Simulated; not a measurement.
# Ge: what the fields show

```
Ge
1.0
    -4.05849    0.00000    0.00000
     0.00000    0.00000   -6.69306
     0.00000   -7.02950    0.00000
Ge
8
Direct
  0.07762 0.93721 0.35574
  0.57762 0.93721 0.85574
  0.42238 0.43721 0.14426
  0.92238 0.43721 0.64426
  0.92238 0.56279 0.31093
  0.42238 0.56279 0.81093
  0.57762 0.06279 0.18907
  0.07762 0.06279 0.68907
```

Space group P2₁; a point of a scan over the structure, not its minimum; a cell that goes back to a database of computed crystals (as listed there, or changed since), not necessarily the ambient phase; not relaxed (largest force 0.5 eV/Å); PAW files of the earlier set (soft_1).

All numbers below come from an electronic-structure code, DFT PBE, scalar-relativistic, plane waves, PAW.

Core electrons are frozen (PAW), and the valence fields are smoothed inside the atomic spheres.

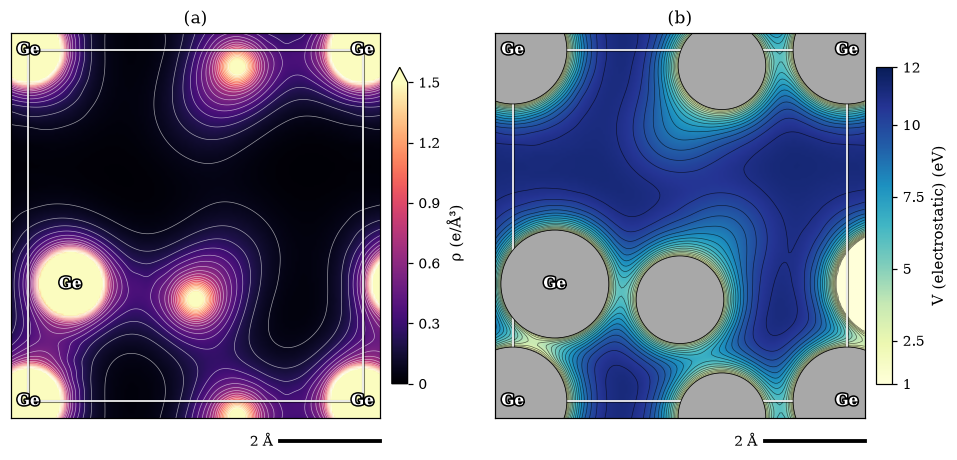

Figure 1. (a) valence pseudo-density; (b) electrostatic potential (local pseudopotential plus Hartree) felt by an electron on the (100) plane of the calculation cell. Grey discs cover the atomic cores in the potential map.

What do the fields say about this system?

Answer.
- Atoms in the plane: Ge.
- Atoms just off the plane (Ge, 0.6 Å away) can leave unmarked features too.
- Ge–Ge (2.49 Å): ρ is about 0.48 e/Å³ halfway.
- Between the atoms the lowest density in this plane is 0.01 e/Å³.
- Outside the cores the potential energy rises away from the atoms and is highest about 2.5 Å from the nearest atoms; its zero is arbitrary.

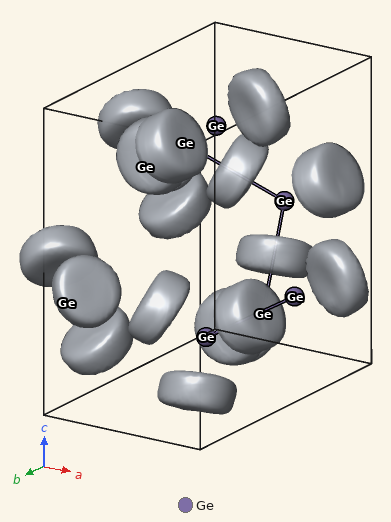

Figure 2. Isosurface of the ELF at 0.55 (grey), seen at an oblique angle. Only the valence region is drawn (cores and ρ < 0.01 e/Å³ removed). Sticks mark near contacts.

Where are the electrons localised?

Answer. The surface consists of 16 regions between bonded Ge–Ge atoms, counted in one cell of 8 atoms. Regions shared between cells count once. Along the contacts the grid gives the following. Ge–Ge (2.49 Å): the ELF peaks at about 0.80 between the atoms. Ge–Ge (2.60 Å): the ELF peaks at about 0.75 between the atoms.

Metal or insulator at this level of theory?

Answer. It is gapless in this calculation (a metal or semimetal).

A run of the PBE single point behind this (8 atoms in its input) took 56 s on 4 threads of Intel Xeon Platinum 8259CL (Skylake/Cascade Lake), with a peak memory of 1.4 GiB. Command: `dft run input.yaml --threads 4 --pin off --max-ram 8192MiB --backend cpu --events-out ev --progress --plain --runs-dir out`. The host was shared, so the time is rough. The program was a development build.
